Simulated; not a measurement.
# Single-point calculation, with input and output: CuNi₃

System: CuNi₃ (Cmmm, 4 atoms in the cell).
Method: DFT PBEsol, scalar-relativistic, plane waves, PAW, spin-polarised.

The structure derives from a Materials Project entry. It belongs to a series of runs on one base structure; here: small parallel starting moments. Figures and captions count atoms from 1; the log counts them from 0 in places.

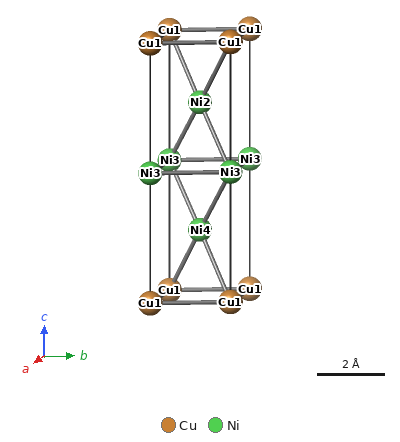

*The structure as given in the input (ball-and-stick view of the cell of the calculation, seen slightly off an axis; atoms are numbered from 1 in the order of the input).*

Key numbers:

- outcome: converged
- space group (tolerance 0.01 Å): Cmmm (65)
- electrons treated: 73
- free energy: −24003.2948 eV
- Fermi energy: 17.671 eV
- gap on the k-point mesh: none (metallic)
- net moment of the cell: 1.45 μB
- integrated absolute moment: 1.63 μB
- pressure: −6.15 GPa
- largest force (length of the vector): 0.023 eV/Å
- hardware: 1 thread of Arm Neoverse V2, 24 GiB of memory available, shared host
- wall time: 2.6 min
- peak memory: 1.1 GiB

Remarks:

The cell is under a tension of 6.2 GPa at this level, so it is not at its volume of zero pressure.

Input file:
```yaml
crystal:
  lattice:
    - [1.395212, -1.987154, 0.0]
    - [1.395212, 1.987154, 0.0]
    - [0.0, 0.0, 7.934886]
  atoms:
    - { symbol: Cu, position: [0.0, 0.0, 0.0] }
    - { symbol: Ni, position: [0.5, 0.5, 0.745314], spin: 0.5 }
    - { symbol: Ni, position: [0.0, 0.0, 0.5], spin: 0.5 }
    - { symbol: Ni, position: [0.5, 0.5, 0.254686], spin: 0.5 }
basis:
  ecutwfc: 420
kpoints:
  mp_grid: { grid: [18, 18, 6] }
hamiltonian:
  xc: pbesol
scf:
  occupations: { method: gaussian, width: 0.1 }
  lower_state_search: "off"
output:
  forces: true
  stress: true
  eigenvalues: true
  populations: true
magnetization:
  spin_polarized: true
```

Launched with:
```bash
dft run input.yaml --threads 1 --pin off --max-ram 2560MiB --backend cpu --events-out ev --progress --plain --runs-dir out
```

What the program printed:
```
Engine: dft, aarch64-unknown-linux-gnu
Pseudopotentials: kind: paw
Pseudopotential: Cu, paw, valence charge 19, recommended cutoff 420 eV (normal), Cu.paw
Pseudopotential: Ni, paw, valence charge 18, recommended cutoff 420 eV (normal), Ni.paw
Functional definition: PBEsol
  exchange = pbesol_x
  correlation = pbesol_c
Crystal: 4 atoms, lattice volume = 43.999 Å³
Basis set: ecut = 420 eV, 833 PW (Γ), exchange–correlation on 36×36×108 points (8 copies of the dense FFT grid, shifted against one another)
Bands: 45, of which v1, the nominal top of the filled ones, is band 37 counted from 1 (36 counted from 0)
Symmetry: 8 space group operations
Space group: Cmmm (ITA 65), of the structure as read, at distance tolerance 3.5e-5 Å
Magnetic group: BNS 65.481 (UNI 579), of the structure as read, at distance tolerance 3.5e-5 Å
k-points: 364 of 1944
Non-local potential: Cu, projectors of the file, l = 0: 3, l = 1: 2, l = 2: 3, l = 3: 1
Non-local potential: Ni, projectors of the file, l = 0: 3, l = 1: 2, l = 2: 3, l = 3: 1
PAW form: soft (Blöchl's): semilocal exchange-correlation on the pseudo side does not see the compensation charge
PAW frozen core: Cu, regenerated for the run's functional, and the local potential with it (the file was generated under x = pbe(κ = 0.804, μ = 0.2195149727645171), c = pbe(β = 0.06672455060314922))
PAW frozen core: Ni, regenerated for the run's functional, and the local potential with it (the file was generated under x = pbe(κ = 0.804, μ = 0.2195149727645171), c = pbe(β = 0.06672455060314922))
PAW one-centre angular grid: Cu, 590 points (default); XC on 64 Gauss nodes
PAW one-centre angular grid: Ni, 590 points (default); XC on 64 Gauss nodes
Initial density: superposition of atomic densities (chi_scale 0.1, normalization cell)
Starting moments: Σ|m| = 1.5 μB on 3 of 4 sites
Initial wavefunctions: pseudopotential atomic-orbital guess
Functional: x = pbesol(κ = 0.804, μ = 0.12345679012345678), c = pbesol(β = 0.046)
SCF iter   1: F=—  HF=-24015.837000 eV  |F-HF|=—  |Δ(HF+E_count)|=         —  Δρ=4.47e-1 (↑4.03e-1 ↓4.47e-1)  dr2=4.22e2  dr2_m=1.12e0  M=0.172 μB ∫|m|=0.209 μB  β_m=0.30  ethr=3.10e-3  ⟨swp⟩=5.5  Hψ=102507  notcnv=0  defer=423
preconditioner: auto → Kerker (q_TF=auto, 2.969 Å⁻¹)  [metal: Δε(μ)=0.001 eV  Ē_g=9.777 eV  σ=0.100 eV  W_gap=0.00  n_scr=18 (ndim 8)  ℏωp=35.8 eV  f_vac=0.000  D(μ)=3.98/eV (n_scr^D=52)]
spin=Collinear: Kerker preconditioning applied to the charge; magnetization (m = ρ↑ − ρ↓) channel mixes plain (no charge-response kernel on spin).
SCF iter   2: F=—  HF=-24020.351797 eV  |F-HF|=—  |Δ(HF+E_count)|=    4.51e0  Δρ=2.44e-1 (↑2.30e-1 ↓2.44e-1)  dr2=5.68e1  dr2_m=5.83e-2  M=1.185 μB ∫|m|=1.223 μB  β_m=1.00  ethr=3.10e-3  ⟨swp⟩=4.1  Hψ=117156  notcnv=0  defer=1705
SCF iter   3: F=—  HF=-24004.432118 eV  |F-HF|=—  |Δ(HF+E_count)|=    1.59e1  Δρ=9.11e-2 (↑8.71e-2 ↓9.11e-2)  dr2=7.40e0  dr2_m=3.47e-2  M=1.200 μB ∫|m|=1.286 μB  β_m=0.30  ethr=3.10e-3  ⟨swp⟩=3.3  Hψ=88922  notcnv=0  defer=1637
SCF iter   4: F=—  HF=-24003.256546 eV  |F-HF|=—  |Δ(HF+E_count)|=    1.18e0  Δρ=5.37e-2 (↑3.20e-2 ↓5.37e-2)  dr2=4.16e0  dr2_m=6.80e-2  M=1.141 μB ∫|m|=1.241 μB  β_m=0.30  ethr=3.10e-3  ⟨swp⟩=3.0  Hψ=72012  notcnv=0  defer=1747
SCF iter   5: F=—  HF=-24003.272763 eV  |F-HF|=—  |Δ(HF+E_count)|=   1.62e-2  Δρ=3.30e-2 (↑1.69e-2 ↓3.30e-2)  dr2=1.28e0  dr2_m=3.76e-2  M=1.149 μB ∫|m|=1.255 μB  β_m=0.30  ethr=3.10e-3  ⟨swp⟩=2.1  Hψ=42530  notcnv=0  defer=1803
SCF iter   6: F=—  HF=-24003.290169 eV  |F-HF|=—  |Δ(HF+E_count)|=   1.74e-2  Δρ=6.92e-3 (↑6.92e-3 ↓5.87e-3)  dr2=1.83e-1  dr2_m=1.09e-2  M=1.209 μB ∫|m|=1.321 μB  β_m=1.00  ethr=1.76e-3  ⟨swp⟩=2.1  Hψ=34907  notcnv=0  defer=1803
SCF iter   7: F=—  HF=-24003.307354 eV  |F-HF|=—  |Δ(HF+E_count)|=   1.72e-2  Δρ=9.10e-3 (↑6.13e-3 ↓9.10e-3)  dr2=5.88e-2  dr2_m=5.71e-3  M=1.261 μB ∫|m|=1.386 μB  β_m=1.00  ethr=2.51e-4  ⟨swp⟩=2.1  Hψ=51938  notcnv=0  defer=1753
SCF iter   8: F=—  HF=-24003.279121 eV  |F-HF|=—  |Δ(HF+E_count)|=   2.82e-2  Δρ=3.28e-3 (↑2.96e-3 ↓3.28e-3)  dr2=1.53e-2  dr2_m=9.52e-4  M=1.288 μB ∫|m|=1.422 μB  β_m=1.00  ethr=8.06e-5  ⟨swp⟩=2.0  Hψ=50468  notcnv=0  defer=1750
SCF iter   9: F=—  HF=-24003.284688 eV  |F-HF|=—  |Δ(HF+E_count)|=   5.57e-3  Δρ=7.45e-3 (↑7.29e-3 ↓7.45e-3)  dr2=6.22e-2  dr2_m=9.79e-4  M=1.306 μB ∫|m|=1.446 μB  β_m=0.30  ethr=2.09e-5  ⟨swp⟩=2.0  Hψ=42411  notcnv=0  defer=1750
Mixer restart at iter 9: flushing history
spin-set hold released at iteration 9 (site moments contracting): the magnetisation degrees of freedom join the quasi-Newton model from the next iteration; the mixer history was flushed
SCF iter  10: F=—  HF=-24003.291992 eV  |F-HF|=—  |Δ(HF+E_count)|=   7.30e-3  Δρ=4.87e-3 (↑4.28e-3 ↓4.87e-3)  dr2=1.68e-2  dr2_m=2.47e-3  M=1.330 μB ∫|m|=1.473 μB  β_m=0.61  ethr=2.09e-5  ⟨swp⟩=2.1  Hψ=42625  notcnv=0  defer=1751
SCF iter  11: F=—  HF=-24003.308457 eV  |F-HF|=—  |Δ(HF+E_count)|=   1.65e-2  Δρ=1.19e-2 (↑1.10e-2 ↓1.19e-2)  dr2=2.37e-1  dr2_m=1.63e-3  M=1.356 μB ∫|m|=1.515 μB  β_m=0.34  ethr=2.09e-5  ⟨swp⟩=2.0  Hψ=62573  notcnv=0  defer=1749  recentre
SCF iter  12: F=—  HF=-24003.295986 eV  |F-HF|=—  |Δ(HF+E_count)|=   1.25e-2  Δρ=9.99e-3 (↑3.74e-3 ↓9.99e-3)  dr2=6.48e-2  dr2_m=8.49e-3  M=1.392 μB ∫|m|=1.550 μB  β_m=0.36  ethr=2.09e-5  ⟨swp⟩=2.0  Hψ=65624  notcnv=0  defer=1746
SCF iter  13: F=—  HF=-24003.292854 eV  |F-HF|=—  |Δ(HF+E_count)|=   3.13e-3  Δρ=5.66e-3 (↑3.63e-3 ↓5.66e-3)  dr2=1.84e-2  dr2_m=2.80e-3  M=1.411 μB ∫|m|=1.578 μB  β_m=0.39  ethr=2.09e-5  ⟨swp⟩=1.9  Hψ=42241  notcnv=0  defer=1746
SCF iter  14: F=—  HF=-24003.294646 eV  |F-HF|=—  |Δ(HF+E_count)|=   1.79e-3  Δρ=2.63e-3 (↑8.38e-4 ↓2.63e-3)  dr2=1.72e-3  dr2_m=1.16e-3  M=1.421 μB ∫|m|=1.591 μB  β_m=0.45  ethr=2.09e-5  ⟨swp⟩=2.0  Hψ=41106  notcnv=0  defer=1746
SCF iter  15: F=—  HF=-24003.294566 eV  |F-HF|=—  |Δ(HF+E_count)|=   8.00e-5  Δρ=1.42e-3 (↑8.91e-4 ↓1.42e-3)  dr2=2.43e-3  dr2_m=2.37e-4  M=1.437 μB ∫|m|=1.613 μB  β_m=0.47  ethr=2.35e-6  ⟨swp⟩=2.1  Hψ=45353  notcnv=0  defer=1746
SCF iter  16: F=—  HF=-24003.294649 eV  |F-HF|=—  |Δ(HF+E_count)|=   8.30e-5  Δρ=3.41e-4 (↑3.41e-4 ↓2.91e-4)  dr2=2.59e-4  dr2_m=3.37e-6  M=1.451 μB ∫|m|=1.632 μB  β_m=0.58  ethr=2.35e-6  ⟨swp⟩=1.4  Hψ=33366  notcnv=0  defer=1745
SCF iter  17: F=—  HF=-24003.294748 eV  |F-HF|=—  |Δ(HF+E_count)|=   9.91e-5  Δρ=2.18e-4 (↑1.35e-4 ↓2.18e-4)  dr2=9.62e-6  dr2_m=1.02e-5  M=1.450 μB ∫|m|=1.632 μB  β_m=0.79  ethr=3.55e-7  ⟨swp⟩=2.0  Hψ=53476  notcnv=0  defer=1745
SCF iter  18: F=—  HF=-24003.294760 eV  |F-HF|=—  |Δ(HF+E_count)|=   1.21e-5  Δρ=2.91e-4 (↑4.91e-5 ↓2.91e-4)  dr2=4.28e-5  dr2_m=6.48e-6  M=1.450 μB ∫|m|=1.632 μB  β_m=0.79  ethr=1.32e-8  ⟨swp⟩=2.1  Hψ=43250  notcnv=0  defer=1745
SCF iter  19: F=—  HF=-24003.294759 eV  |F-HF|=—  |Δ(HF+E_count)|=   1.03e-6  Δρ=1.28e-4 (↑2.55e-5 ↓1.28e-4)  dr2=1.01e-5  dr2_m=1.08e-6  M=1.450 μB ∫|m|=1.632 μB  β_m=0.89  ethr=1.32e-8  ⟨swp⟩=1.2  Hψ=31987  notcnv=0  defer=1745
SCF iter  20: F=—  HF=-24003.294759 eV  |F-HF|=—  |Δ(HF+E_count)|=   1.89e-8  Δρ=5.04e-5 (↑4.12e-5 ↓5.04e-5)  dr2=2.88e-6  dr2_m=2.87e-8  M=1.450 μB ∫|m|=1.633 μB  β_m=0.66  ethr=1.32e-8  ⟨swp⟩=1.3  Hψ=32517  notcnv=0  defer=1745
SCF iter  21: F=—  HF=-24003.294759 eV  |F-HF|=—  |Δ(HF+E_count)|=   1.53e-7  Δρ=6.05e-5 (↑2.24e-5 ↓6.05e-5)  dr2=3.05e-6  dr2_m=1.69e-7  M=1.450 μB ∫|m|=1.633 μB  β_m=0.66  ethr=3.95e-9  ⟨swp⟩=2.3  Hψ=45799  notcnv=0  defer=1745
SCF iter  22: F=-24003.294759 eV  HF=-24003.294759 eV  |F-HF|=7.83e-8  |Δ(HF+E_count)|=   1.04e-7  Δρ=8.87e-6 (↑4.21e-6 ↓8.87e-6)  dr2=8.48e-8  dr2_m=4.15e-9  M=1.450 μB ∫|m|=1.633 μB  ethr=1.37e-10  ⟨swp⟩=9.0  Hψ=155398  notcnv=0
the search or the solves at the SCF's close seem to have found levels that the self-consistency loop had missed (the run counts 1). By its estimate they hold under 1e-12 electrons; where the run keeps them, the occupations were computed again with them
SCF 1 converged in 22 iterations: F = -24003.294759 eV  dr2 = 8.48e-8
  greatest PAW one-centre occupation: 1.001 electrons in one spin orbital (limit 2), on the Ni atom at site 3 (counted from 0), in its partial waves of l = 1
```

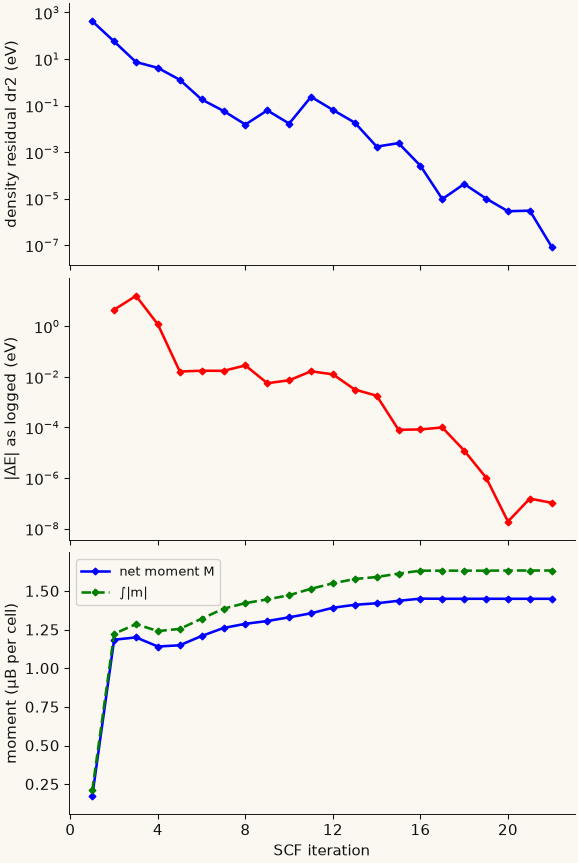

*Convergence of the self-consistent field: density residual dr2, size of the energy change and magnetic moment against the SCF iteration.*

The residual falls unevenly and jumps up by a factor of two or more 3 times on the way down. The net moment goes from 0.2 to 1.4 μB per cell.

```
SCF converged after 22 iterations
Magnetization: 1.4501 μB (37.2251 up, 35.7749 down)
Absolute magnetization: 1.6343 μB (∫|ρ↑−ρ↓|, with the PAW one-centre terms)
Spin contamination: 0.0193 ħ² per cell (⟨S²⟩ above its minimum at these occupations)
Per-site moments (μB) at R_I (Å): [(0.019314854248156047, 1.00156813969822), (0.4639084685393506, 0.9879034092115169), (0.5816683475215809, 0.9879034092115168), (0.46390846853935047, 0.9879034092115168)]
Free energy (F): -24003.294759 eV
Harris-Foulkes:  -24003.294759 eV  (|F-HF|=7.83e-8)
Internal energy: -24003.269094 eV  (E = F + TS)
E sigma→0 (E₀):  -24003.281926 eV
Entropy (-TS):   -0.025665 eV (-6.416 meV/atom)
Fermi energy:    17.670587 eV
--- Per-component energies (eV) ---
  E_band       = -1200.615322
  E_kinetic    = 1148.648113
  E_local      = -14294.521573  (includes V_loc(G=0)·N_el)
  E_nonlocal   = 2303.438799
  E_hartree    = 6053.400145
  E_xc         = -342.229588
  E_vxc        = -443.070819  (∫ρ·V_xc dr)
  E_paw        = -6412.356786  (= ΣΔE_a)
  E_vpaw       = -2021.893284  (= ΣTr[D̂ρ^β])
  E_aug_tail   = 0.001767  (compensation charges beyond the density's cutoff)
  E_ewald      = -12460.448040
  E_core_change = 0.798069  (= ΣΔE_core)
  E_smearing   = -0.025665  (= −TS)
  E_closure    = -0.000000  (closes the sum)
  Σ components = -24003.294759   (vs F -24003.294759, Δ=0.00e0)
--- Forces (eV/Å), atoms counted from 1 ---
  atom   1  Cu    -0.00000000     0.00000000     0.00000000
  atom   2  Ni     0.00000000    -0.00000000    -0.02276752
  atom   3  Ni     0.00000000     0.00000000     0.00000000
  atom   4  Ni     0.00000000     0.00000000     0.02276752
  max |Σ_I F_I| component: 6.94e-18 eV/Å
--- Stress (GPa, compression-positive) ---
       -6.719365       0.000000      -0.000000
        0.000000      -6.121254      -0.000000
       -0.000000      -0.000000      -5.624042
  P = ⅓ Tr σ = -6.1549 GPa (-61.549 kbar)
--- Band table (eV; the first three rows and the last of 728) ---
  k-point 0 ↑: bands = ["-94.4855", "-85.4213", "-85.2246", "-85.2235", "-52.0130", "-51.9737", "-51.9167", "-46.0175", "-45.8798", "-45.8131", "-45.7166", "-45.7147", "-45.7084", "-45.6901", "-45.6755", "-45.6755", "8.5195", "10.7516", "11.0049", "12.9368", "14.1643", "14.6963", "14.7823", "15.0495", "15.1277", "15.3241", "15.3926", "15.3974", "15.7501", "15.8642", "15.9453", "16.5750", "16.6428", "16.6582", "16.8073", "16.8131", "16.9842", "17.0159", "17.5568", "17.6587", "23.6493", "32.8145", "32.8601", "36.4838", "37.2137"]
  k-point 1 ↑: bands = ["-94.4855", "-85.4213", "-85.2246", "-85.2235", "-52.0130", "-51.9737", "-51.9167", "-46.0176", "-45.8799", "-45.8131", "-45.7164", "-45.7147", "-45.7084", "-45.6903", "-45.6755", "-45.6755", "8.5894", "10.2110", "11.5647", "12.9144", "14.1677", "14.6799", "14.8150", "15.0715", "15.1500", "15.3342", "15.3882", "15.4175", "15.7550", "15.8610", "15.8642", "16.6506", "16.6544", "16.6713", "16.7963", "16.8130", "16.9860", "17.0141", "17.3590", "17.5220", "24.1166", "30.7542", "34.9954", "36.5683", "37.3262"]
  k-point 2 ↑: bands = ["-94.4855", "-85.4213", "-85.2246", "-85.2235", "-52.0130", "-51.9737", "-51.9167", "-46.0176", "-45.8799", "-45.8131", "-45.7160", "-45.7147", "-45.7085", "-45.6906", "-45.6755", "-45.6755", "8.7947", "9.6423", "12.1522", "12.8298", "14.1750", "14.6504", "14.8957", "15.1153", "15.2056", "15.3667", "15.3964", "15.4884", "15.7141", "15.7769", "15.8642", "16.5927", "16.6734", "16.7302", "16.8001", "16.8128", "16.8500", "16.9905", "17.0097", "17.4335", "25.2884", "28.7918", "36.8202", "37.1873", "37.6523"]
  k-point 363 ↓: bands = ["-94.4329", "-84.6761", "-84.6255", "-84.6227", "-52.0255", "-51.9945", "-51.9519", "-45.3373", "-45.3060", "-45.2882", "-45.2869", "-45.2867", "-45.2284", "-45.2057", "-45.1590", "-45.1228", "13.1137", "13.5381", "13.7039", "13.7892", "13.9977", "14.0120", "14.6546", "15.3320", "15.4989", "15.8605", "15.9727", "16.5245", "16.9100", "17.0465", "17.2101", "17.5897", "17.6679", "18.1348", "18.2353", "18.3215", "19.4771", "19.6349", "23.5041", "24.3865", "24.8871", "25.3360", "25.7301", "25.9917", "28.1683"]
--- Löwdin populations: 4 sites ---
  site symbol       q [e]    m [muB]
     0     Cu     18.7581     0.0222
     1     Ni     17.8130     0.4583
     2     Ni     17.7636     0.5792
     3     Ni     17.8130     0.4583
  spilling = 0.011675 (of n_electrons = 73.000000)
```

File populations.tsv:
```
# site	symbol	l	j	q_up	q_dn
# orbitals = lowdin
# n_electrons = 73.000000
# spilling = 0.011675
0	Cu	0_3S	-	0.997986	0.998008
0	Cu	0_4S	-	0.500091	0.505146
0	Cu	1_3P	-	2.999338	2.999318
0	Cu	2_3D	-	4.892756	4.865480
1	Ni	0_3S	-	0.997947	0.997994
1	Ni	0_4S	-	0.468029	0.473674
1	Ni	1_3P	-	2.999059	2.998978
1	Ni	2_3D	-	4.670619	4.206710
2	Ni	0_3S	-	0.997941	0.997988
2	Ni	0_4S	-	0.464516	0.468251
2	Ni	1_3P	-	2.998988	2.998923
2	Ni	2_3D	-	4.709957	4.127024
3	Ni	0_3S	-	0.997947	0.997994
3	Ni	0_4S	-	0.468029	0.473674
3	Ni	1_3P	-	2.999059	2.998978
3	Ni	2_3D	-	4.670619	4.206710
```

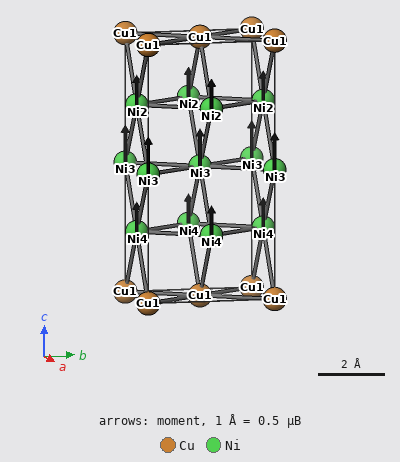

*Magnetic moments of the sites as black arrows (ball-and-stick view of the cell 2 times as large as that of the calculation, set on its symmetry axes, seen slightly off an axis; atoms are numbered from 1 in the order of the input); small moments hardly show. The run is collinear, so the axis drawn is arbitrary.*

Site moments: Ni3 (0.58 μB); Ni2, Ni4 (0.46 μB). They are counted near the atoms and needn't add up to the moment of the cell.

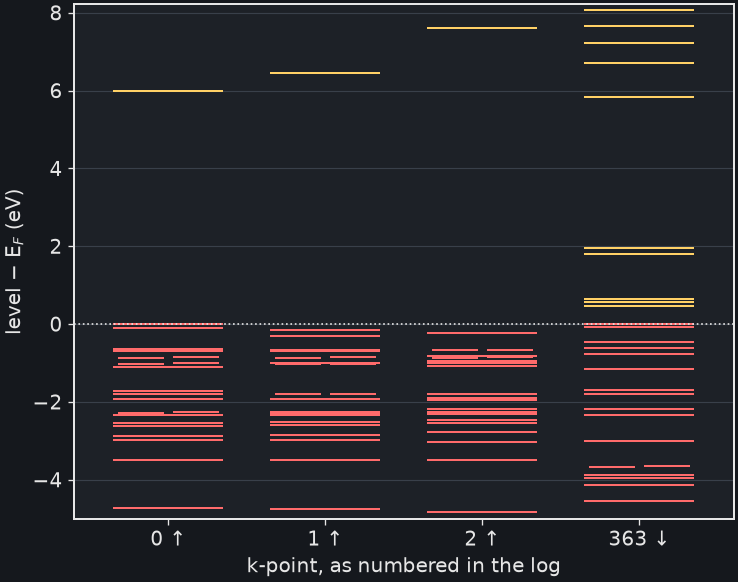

*Kohn–Sham levels near the Fermi level (dotted) at the few k-points that the log prints; levels within 0.02 eV of each other stand side by side.*

The system is metallic on the full mesh.
